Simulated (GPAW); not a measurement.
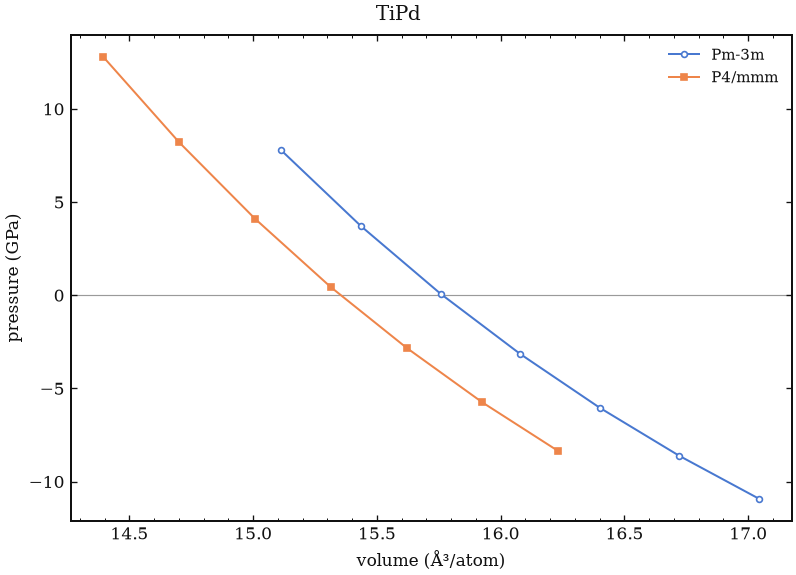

Plotted: pressure against volume, with one curve for each structure, for TiPd.

How it was computed, with GPAW 26.7.0: PAW DFT in plane waves, on a grid or in atomic orbitals, no spin polarisation; energies at scaled volumes of the given cell, shape and fractions fixed, counted from the fit's minimum, third-order Birch-Murnaghan fit. Level: r2SCAN.

occupations Fermi–Dirac; smearing width 0.05 eV; potentials GPAW PAW data sets (gpaw data 1.2.1); wave cutoff 600 eV.

Settings that differ: Pm-3m: k mesh 8×8×8; P4/mmm: k mesh 8×8×6.

The numbers behind the figure:

Pm-3m:
```csv
volume (Å³/atom),pressure (GPa)
15.11,7.77
15.44,3.71
15.76,0.08
16.08,-3.15
16.40,-6.04
16.72,-8.62
17.04,-10.92
```

P4/mmm:
```csv
volume (Å³/atom),pressure (GPa)
14.39,12.79
14.70,8.21
15.01,4.11
15.31,0.44
15.62,-2.82
15.93,-5.75
16.23,-8.36
```

Note: the fit and the printed pressures may not fully agree, or the minimum may lie near the end of the range.

Time and hardware: of two timed runs behind this (r2SCAN equation of state; inputs of 2 atoms), the shorter needed 4.7 min of wall time and the longer 6.6 min, on one thread of AMD EPYC 9R45 (Zen 5) or Arm Neoverse V2. The hosts were shared with other jobs, which can slow a run.
